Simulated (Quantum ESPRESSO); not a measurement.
# Projected density-of-states run of ZrSe₂ (part 2 of 2)

Continued. System: ZrSe₂ (P-3m1, 3 atoms in the cell). Method: Kohn-Sham DFT of a periodic cell, PBE with D3, spin-orbit coupling, PseudoDojo 0.4 FR PBE standard, no spin polarisation (Quantum ESPRESSO 7.5); cutoff 1170.09 eV, 4×4×3 k-mesh, Gaussian smearing of 0.2 eV. The structure derives from an entry of the Crystallography Open Database.

Geometry of the input (Å; fractional positions):
```
3.7980  0.0000  0.0000
-1.8990  3.2892  0.0000
0.0000  0.0000  6.1920
Zr 0.0000  0.0000  0.0000
Se 0.6667  0.3333  0.7500
Se 0.3333  0.6667  0.2500
```

What the program printed, continued:
```
   -40.3872 -40.3872 -38.3479 -38.3479 -38.3473 -38.3473 -38.3448 -38.3448
   -38.3438 -38.3438 -37.4553 -37.4553 -37.4549 -37.4549 -37.4547 -37.4547
   -37.4533 -37.4533 -37.4478 -37.4478 -37.4477 -37.4477 -19.6398 -19.6398
   -17.9339 -17.9339 -17.8406 -17.8406  -3.1894  -3.1894  -2.7622  -2.7622
     4.4336   4.4336   5.5947   5.5947   6.4210   6.4210   6.6064   6.6064
     7.7593   7.7593   8.0707   8.0707   9.5377   9.5377  11.5795  11.5795
    11.9183  11.9183  13.7055  13.7055  14.1009  14.1009  14.5458  14.5458
    15.4689  15.4689  16.9983  16.9983  18.8372  18.8376

          k = 0.2500 0.4330 0.0000 (  7035 PWs)   bands (ev):

   -40.3872 -40.3872 -38.3479 -38.3479 -38.3473 -38.3473 -38.3448 -38.3448
   -38.3439 -38.3439 -37.4551 -37.4551 -37.4549 -37.4549 -37.4548 -37.4548
   -37.4534 -37.4534 -37.4478 -37.4478 -37.4477 -37.4477 -19.6387 -19.6387
   -17.9142 -17.9142 -17.8624 -17.8624  -3.0393  -3.0393  -2.9312  -2.9312
     5.1844   5.1844   5.7042   5.7042   6.1163   6.1163   6.4905   6.4905
     6.7506   6.7506   7.6588   7.6588  10.6488  10.6488  11.4788  11.4788
    11.7299  11.7299  12.8085  12.8085  14.0187  14.0187  15.9140  15.9140
    17.3539  17.3539  18.2486  18.2486  18.3090  18.3090

          k = 0.2500 0.4330 0.2045 (  7013 PWs)   bands (ev):

   -40.3872 -40.3872 -38.3479 -38.3479 -38.3473 -38.3473 -38.3447 -38.3447
   -38.3439 -38.3439 -37.4552 -37.4552 -37.4549 -37.4549 -37.4548 -37.4548
   -37.4533 -37.4533 -37.4478 -37.4478 -37.4477 -37.4477 -19.6387 -19.6387
   -17.9142 -17.9142 -17.8625 -17.8625  -3.0436  -3.0436  -2.9252  -2.9252
     5.1132   5.1132   5.3597   5.3597   6.3610   6.3610   6.6817   6.6817
     6.9681   6.9681   7.6065   7.6065  10.6420  10.6420  11.0861  11.0861
    11.7461  11.7461  13.1173  13.1173  14.0944  14.0944  16.1210  16.1210
    16.7152  16.7152  17.5526  17.5526  17.9935  17.9935

          k = 0.0000 0.2887-0.2045 (  7049 PWs)   bands (ev):

   -40.3920 -40.3920 -38.3480 -38.3480 -38.3475 -38.3475 -38.3449 -38.3449
   -38.3445 -38.3445 -37.4552 -37.4552 -37.4550 -37.4550 -37.4549 -37.4549
   -37.4541 -37.4541 -37.4480 -37.4480 -37.4479 -37.4479 -19.6136 -19.6136
   -17.8846 -17.8846 -17.8278 -17.8278  -3.4386  -3.4386  -3.0984  -3.0984
     5.3475   5.3475   5.7835   5.7835   6.6118   6.6118   6.7099   6.7099
     7.8638   7.8638   8.0638   8.0638   9.9364   9.9364  11.2325  11.2325
    11.4858  11.4858  13.1567  13.1567  13.6583  13.6583  15.8499  15.8499
    16.8366  16.8366  17.6752  17.6752  18.7279  18.7279

     the Fermi energy is     9.3405 ev

!    total energy              =    -586.43652231 Ry
     estimated scf accuracy    <          1.7E-11 Ry
     smearing contrib. (-TS)   =      -0.00076633 Ry
     internal energy E=F+TS    =    -586.43575598 Ry

     The total energy is F=E-TS. E is the sum of the following terms:
     one-electron contribution =    -323.32812714 Ry
     hartree contribution      =     171.59499161 Ry
     xc contribution           =    -116.89554377 Ry
     ewald contribution        =    -317.75679400 Ry
     DFT-D3 Dispersion         =      -0.05028269 Ry

     convergence has been achieved in  10 iterations

     Forces acting on atoms (cartesian axes, Ry/au):

     atom    1 type  1   force =    -0.00000000    0.00000000    0.00000000
     atom    2 type  2   force =     0.00000000   -0.00000000   -0.01223969
     atom    3 type  2   force =     0.00000000    0.00000000    0.01223969

     Total force =     0.017310     Total SCF correction =     0.000009

     Computing stress (Cartesian axis) and pressure

          total   stress  (Ry/bohr**3)                   (kbar)     P=       14.35
   0.00008534  -0.00000000   0.00000000           12.55       -0.00        0.00
   0.00000000   0.00008534  -0.00000000            0.00       12.55       -0.00
   0.00000000  -0.00000000   0.00012194            0.00       -0.00       17.94

=------------------------------------------------------------------------------=
   JOB DONE.
=------------------------------------------------------------------------------=
```

File pp_density.out:
```
This program is part of the open-source Quantum ESPRESSO suite
     for quantum simulation of materials; please cite
         "P. Giannozzi et al., J. Phys.:Condens. Matter 21 395502 (2009);
         "P. Giannozzi et al., J. Phys.:Condens. Matter 29 465901 (2017);
         "P. Giannozzi et al., J. Chem. Phys. 152 154105 (2020);
          URL
     in publications or presentations arising from this work. More details at

     ./tmp/pwscf.save/

     IMPORTANT: XC functional enforced from input :
     Exchange-correlation= PBE
                           (   1   4   3   4   0   0   0)
     Any further DFT definition will be discarded
     Please, verify this is what you really want

     G-vector sticks info
     --------------------
     sticks:   dense  smooth     PW     G-vecs:    dense   smooth      PW
     Sum        1225    1225    349                56217    56217    8353

     Using Slab Decomposition

     Calling punch_plot, plot_num =   0
     Writing data to file  density.dat
     Reading data from file  density.dat

     Writing data to be plotted to file density.cube
     Plot Type: 3D                     Output format: Gaussian cube

=------------------------------------------------------------------------------=
   JOB DONE.
=------------------------------------------------------------------------------=
```

File pp_potential.out:
```
This program is part of the open-source Quantum ESPRESSO suite
     for quantum simulation of materials; please cite
         "P. Giannozzi et al., J. Phys.:Condens. Matter 21 395502 (2009);
         "P. Giannozzi et al., J. Phys.:Condens. Matter 29 465901 (2017);
         "P. Giannozzi et al., J. Chem. Phys. 152 154105 (2020);
          URL
     in publications or presentations arising from this work. More details at

     ./tmp/pwscf.save/

     IMPORTANT: XC functional enforced from input :
     Exchange-correlation= PBE
                           (   1   4   3   4   0   0   0)
     Any further DFT definition will be discarded
     Please, verify this is what you really want

     G-vector sticks info
     --------------------
     sticks:   dense  smooth     PW     G-vecs:    dense   smooth      PW
     Sum        1225    1225    349                56217    56217    8353

     Using Slab Decomposition

     Calling punch_plot, plot_num =  11
     Writing data to file  potential.dat
     Reading data from file  potential.dat

     Writing data to be plotted to file potential.cube
     Plot Type: 3D                     Output format: Gaussian cube

=------------------------------------------------------------------------------=
   JOB DONE.
=------------------------------------------------------------------------------=
```

File projwfc.out:
```
This program is part of the open-source Quantum ESPRESSO suite
     for quantum simulation of materials; please cite
         "P. Giannozzi et al., J. Phys.:Condens. Matter 21 395502 (2009);
         "P. Giannozzi et al., J. Phys.:Condens. Matter 29 465901 (2017);
         "P. Giannozzi et al., J. Chem. Phys. 152 154105 (2020);
          URL
     in publications or presentations arising from this work. More details at

     ./tmp/pwscf.save/

     IMPORTANT: XC functional enforced from input :
     Exchange-correlation= PBE
                           (   1   4   3   4   0   0   0)
     Any further DFT definition will be discarded
     Please, verify this is what you really want

     G-vector sticks info
     --------------------
     sticks:   dense  smooth     PW     G-vecs:    dense   smooth      PW
     Sum        1225    1225    349                56217    56217    8593

     Using Slab Decomposition

     Optimized tetrahedron method (read from file)
     [opt_tetra]  Optimized tetrahedron method is used.

     Calling projwave ....

  Problem Sizes
  natomwfc =           56
  nbnd     =           62
  nkstot   =           27
  npwx     =         7051
  nkb      =          102

     Atomic states used for projection
     (read from pseudopotential files):

     state #   1: atom   1 (Zr ), wfc  1 (l=0 j=0.5 m_j=-0.5)
     state #   2: atom   1 (Zr ), wfc  1 (l=0 j=0.5 m_j= 0.5)
     state #   3: atom   1 (Zr ), wfc  2 (l=1 j=1.5 m_j=-1.5)
     state #   4: atom   1 (Zr ), wfc  2 (l=1 j=1.5 m_j=-0.5)
     state #   5: atom   1 (Zr ), wfc  2 (l=1 j=1.5 m_j= 0.5)
     state #   6: atom   1 (Zr ), wfc  2 (l=1 j=1.5 m_j= 1.5)
     state #   7: atom   1 (Zr ), wfc  3 (l=1 j=0.5 m_j=-0.5)
     state #   8: atom   1 (Zr ), wfc  3 (l=1 j=0.5 m_j= 0.5)
     state #   9: atom   1 (Zr ), wfc  4 (l=2 j=2.5 m_j=-2.5)
     state #  10: atom   1 (Zr ), wfc  4 (l=2 j=2.5 m_j=-1.5)
     state #  11: atom   1 (Zr ), wfc  4 (l=2 j=2.5 m_j=-0.5)
     state #  12: atom   1 (Zr ), wfc  4 (l=2 j=2.5 m_j= 0.5)
     state #  13: atom   1 (Zr ), wfc  4 (l=2 j=2.5 m_j= 1.5)
     state #  14: atom   1 (Zr ), wfc  4 (l=2 j=2.5 m_j= 2.5)
     state #  15: atom   1 (Zr ), wfc  5 (l=2 j=1.5 m_j=-1.5)
     state #  16: atom   1 (Zr ), wfc  5 (l=2 j=1.5 m_j=-0.5)
     state #  17: atom   1 (Zr ), wfc  5 (l=2 j=1.5 m_j= 0.5)
     state #  18: atom   1 (Zr ), wfc  5 (l=2 j=1.5 m_j= 1.5)
     state #  19: atom   1 (Zr ), wfc  6 (l=0 j=0.5 m_j=-0.5)
     state #  20: atom   1 (Zr ), wfc  6 (l=0 j=0.5 m_j= 0.5)
     state #  21: atom   2 (Se ), wfc  1 (l=2 j=2.5 m_j=-2.5)
     state #  22: atom   2 (Se ), wfc  1 (l=2 j=2.5 m_j=-1.5)
     state #  23: atom   2 (Se ), wfc  1 (l=2 j=2.5 m_j=-0.5)
     state #  24: atom   2 (Se ), wfc  1 (l=2 j=2.5 m_j= 0.5)
     state #  25: atom   2 (Se ), wfc  1 (l=2 j=2.5 m_j= 1.5)
     state #  26: atom   2 (Se ), wfc  1 (l=2 j=2.5 m_j= 2.5)
     state #  27: atom   2 (Se ), wfc  2 (l=2 j=1.5 m_j=-1.5)
     state #  28: atom   2 (Se ), wfc  2 (l=2 j=1.5 m_j=-0.5)
     state #  29: atom   2 (Se ), wfc  2 (l=2 j=1.5 m_j= 0.5)
     state #  30: atom   2 (Se ), wfc  2 (l=2 j=1.5 m_j= 1.5)
     state #  31: atom   2 (Se ), wfc  3 (l=0 j=0.5 m_j=-0.5)
     state #  32: atom   2 (Se ), wfc  3 (l=0 j=0.5 m_j= 0.5)
     state #  33: atom   2 (Se ), wfc  4 (l=1 j=1.5 m_j=-1.5)
     state #  34: atom   2 (Se ), wfc  4 (l=1 j=1.5 m_j=-0.5)
     state #  35: atom   2 (Se ), wfc  4 (l=1 j=1.5 m_j= 0.5)
     state #  36: atom   2 (Se ), wfc  4 (l=1 j=1.5 m_j= 1.5)
     state #  37: atom   2 (Se ), wfc  5 (l=1 j=0.5 m_j=-0.5)
     state #  38: atom   2 (Se ), wfc  5 (l=1 j=0.5 m_j= 0.5)
     state #  39: atom   3 (Se ), wfc  1 (l=2 j=2.5 m_j=-2.5)
     state #  40: atom   3 (Se ), wfc  1 (l=2 j=2.5 m_j=-1.5)
     state #  41: atom   3 (Se ), wfc  1 (l=2 j=2.5 m_j=-0.5)
     state #  42: atom   3 (Se ), wfc  1 (l=2 j=2.5 m_j= 0.5)
     state #  43: atom   3 (Se ), wfc  1 (l=2 j=2.5 m_j= 1.5)
     state #  44: atom   3 (Se ), wfc  1 (l=2 j=2.5 m_j= 2.5)
     state #  45: atom   3 (Se ), wfc  2 (l=2 j=1.5 m_j=-1.5)
     state #  46: atom   3 (Se ), wfc  2 (l=2 j=1.5 m_j=-0.5)
     state #  47: atom   3 (Se ), wfc  2 (l=2 j=1.5 m_j= 0.5)
     state #  48: atom   3 (Se ), wfc  2 (l=2 j=1.5 m_j= 1.5)
     state #  49: atom   3 (Se ), wfc  3 (l=0 j=0.5 m_j=-0.5)
     state #  50: atom   3 (Se ), wfc  3 (l=0 j=0.5 m_j= 0.5)
     state #  51: atom   3 (Se ), wfc  4 (l=1 j=1.5 m_j=-1.5)
     state #  52: atom   3 (Se ), wfc  4 (l=1 j=1.5 m_j=-0.5)
     state #  53: atom   3 (Se ), wfc  4 (l=1 j=1.5 m_j= 0.5)
     state #  54: atom   3 (Se ), wfc  4 (l=1 j=1.5 m_j= 1.5)
     state #  55: atom   3 (Se ), wfc  5 (l=1 j=0.5 m_j=-0.5)
     state #  56: atom   3 (Se ), wfc  5 (l=1 j=0.5 m_j= 0.5)

[... projections at each k point ...]
Lowdin Charges:

     Atom #   1: total charge =  11.3168, s =  2.5235,
     Atom #   1: total charge =  11.3168, p =  5.9952,
     Atom #   1: total charge =  11.3168, d =  2.7981,
     Atom #   2: total charge =  16.2801, s =  1.7894,
     Atom #   2: total charge =  16.2801, p =  4.4916,
     Atom #   2: total charge =  16.2801, d =  9.9991,
     Atom #   3: total charge =  16.2801, s =  1.7894,
     Atom #   3: total charge =  16.2801, p =  4.4916,
     Atom #   3: total charge =  16.2801, d =  9.9991,
     Spilling Parameter:   0.0028

=------------------------------------------------------------------------------=
   JOB DONE.
=------------------------------------------------------------------------------=
```

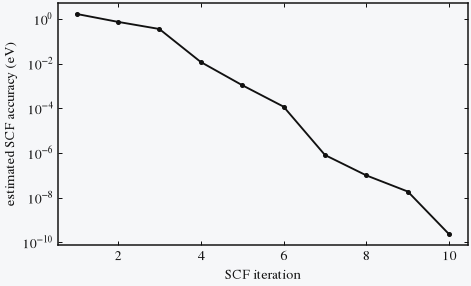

**Figure 1.** Convergence of the self-consistent field: estimated SCF accuracy against the iteration. The field takes 10 iterations in all.

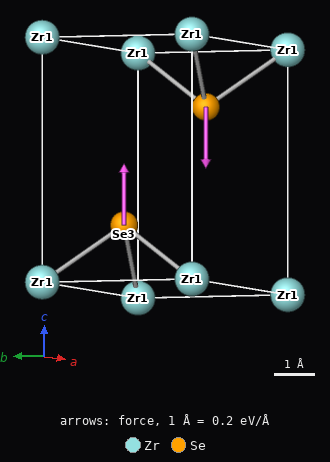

**Figure 2.** Forces on the atoms as pink arrows (ball-and-stick view of the cell of the calculation, seen at an oblique angle; atoms are numbered from 1 in the order of the input). The largest act on Se2, Se3 (0.31 eV/Å). The geometry is not a stationary point of this energy.

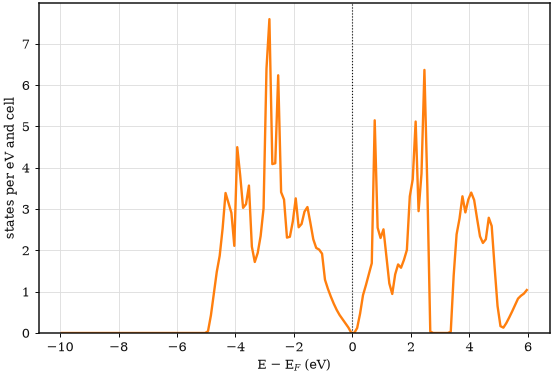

**Figure 3.** Density of states from the levels on the mesh of the run, whose fine structure reflects that mesh, with energies from the Fermi level of the run. At the top of the window the curve may fall because the computed bands end.

Key numbers:

| quantity | value |
| --- | --- |
| outcome | converged |
| space group (tolerance 0.01 Å) | P-3m1 (164) |
| electrons treated | 44 |
| free energy | −7978.8754 eV |
| Fermi energy | 9.340 eV |
| gap on the k-point mesh | 0.29 eV |
| pressure | 1.43 GPa |
| largest force (length of the vector) | 0.315 eV/Å |
| wall time | 8.7 min |
| peak memory | 0.47 GiB |

Points of doubt noted for this run: coarse mesh.

Hardware: one thread of Arm Neoverse V1. The host was shared with other jobs.
